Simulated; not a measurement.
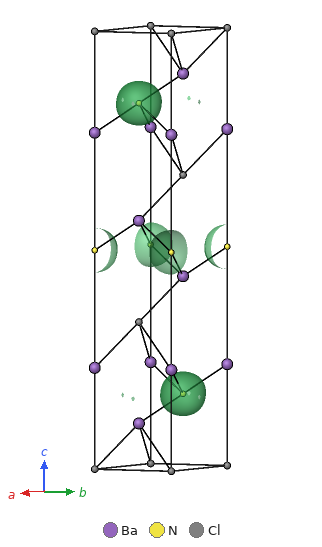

Figure 1: Ba₂NCl. Density of the crystal less the sum of free-atom densities: green surfaces at +0.05, none at −0.05 e/Å³, in the conventional cell seen at an oblique angle (the regions close to the nuclei are left out). Cores are masked to 1.0 Å (Ba), 0.6 Å (N) and 0.7 Å (Cl).

Space group R-3m. The cell comes from a database of computed structures, not from a measurement.

All numbers below come from DFT PBE, scalar-relativistic, plane waves, PAW.

Core electrons are frozen (PAW), so the fields are smoothed inside the atomic spheres.

```xyz
12
Lattice="4.1323 0.0000 0.0000 -2.0661 3.5786 0.0000 0.0000 0.0000 22.9438" Properties=species:S:1:pos:R:3 pbc="T T T"
Ba    2.0662    1.1929   12.9584
Ba    0.0000    2.3858   20.6063
Ba    0.0000    0.0000    5.3106
Ba    0.0000    0.0000   17.6332
Ba    2.0662    1.1929    2.3375
Ba    0.0000    2.3858    9.9854
N     2.0662    1.1929   19.1198
N     0.0000    0.0000   11.4719
N     0.0000    2.3858    3.8240
Cl    2.0662    1.1929    7.6479
Cl    0.0000    2.3858   15.2960
Cl    0.0000    0.0000    0.0000
```

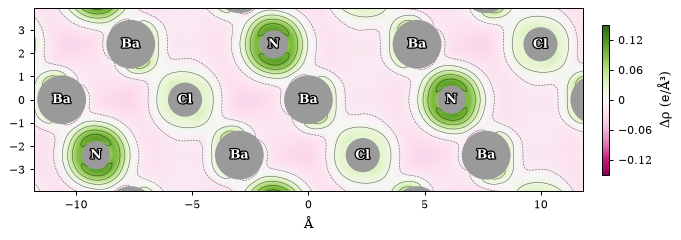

The same field as a map on the (110) plane of the conventional cell, with grey discs over the atomic cores.

**Read the map: where is density gained and where lost?**

Ba–N (2.81 Å): Δρ is +0.03 e/Å³ at the midpoint.
Ba–Cl (3.34 Å): Δρ is about zero at the midpoint, so little or no bond charge builds up halfway.
Over the whole cell, outside the masked cores, the largest gain lies at the edge of the masked core of N, and the largest loss, 0.04 e/Å³, lies 2.3 Å from a barium nucleus and 2.6 Å from a nitrogen one.
The rearranged charge, half the integral of |Δρ|, is about 0.29 e an atom.
Bader charges: Ba +1.32, N −1.79 and Cl −0.84 e.

**Metal or insulator at this level?**

It is gapped, with a Kohn–Sham gap of 1.1 eV on the k-point mesh.

The run behind this (4 atoms in its input) needed 81 s on one thread of Arm Neoverse N1, with a peak memory of 0.58 GiB. Command: `dft run input.yaml --threads 1 --pin off --max-ram 2560MiB --backend cpu --events-out ev --progress --plain --runs-dir out`. The host was shared, and the program was a development build.
